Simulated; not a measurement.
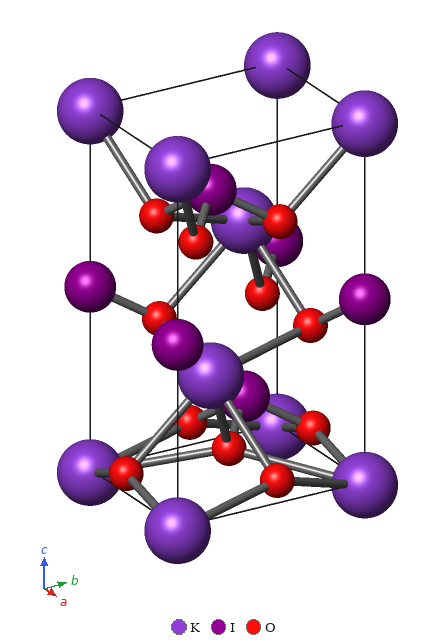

The image is a ball-and-stick drawing of a crystal, viewed slightly off an axis. The edges of the conventional unit cell are marked.

Edges and angles: a = 6.30 Å, b = 6.30 Å, c = 8.32 Å, α = 90.00°, β = 90.00°, γ = 120.00°.

Bonding distances used: I–O up to 2.38 Å, K–O up to 3.50 Å (cut-off distances).

The composition is KIO3.

**Give the crystal system and centring.**

Rhombohedral (trigonal R) lattice; the crystal system is trigonal.

**Give the space group.**

R3m (No. 160), with K on 3a, I on 3a and O on 9b.

It goes back to a structure as deposited in the Crystallography Open Database. Atoms and cell were optimised with the program, DFT, PBE, plane waves, PAW.

Cost: the PBE relaxation behind this (5 atoms in its input) took 29 s on 2 threads of AMD EPYC 7R13 (Zen 3), with a peak memory of 0.59 GiB. The host was shared, and the program was a development build.
